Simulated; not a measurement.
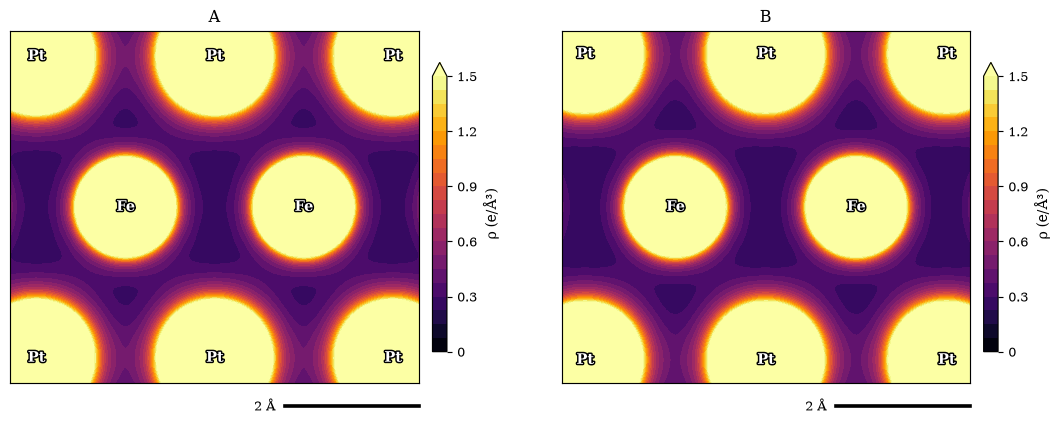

FePt. The valence charge density (pseudo) of two cells that differ in size, on the (101̄) plane of each (indices in the axes of the calculation cell), at one length scale and on one colour scale; one has 13.0 and the other 13.5 Å³ an atom.

Level of theory: Kohn-Sham DFT of a periodic cell, BLYP, built-in PAW.

The density is the valence pseudo-density of a PAW calculation; it isn't the true density close to the nuclei.

Which panel shows the smaller cell, and what does the compression change?

Panel A is the smaller cell, by 4 % in volume. From the larger cell to the smaller, the shortest Fe–Fe contact goes from 2.71 to 2.67 Å, and the density at its midpoint from 0.24 to 0.25 e/Å³; Pt–Pt goes from 2.71 to 2.67 Å, and the density at its midpoint from 0.43 to 0.46 e/Å³; Fe–Pt goes from 2.66 to 2.62 Å, and the density at its midpoint from 0.36 to 0.39 e/Å³; the pressure goes from 19 to 32 GPa.

Of two timed runs behind this (BLYP single point; inputs of 2 atoms), the shorter took 6 s of wall time and the longer 6.2 s, on 2 threads of Arm Neoverse V1. The hosts were shared, and the program was a development build.
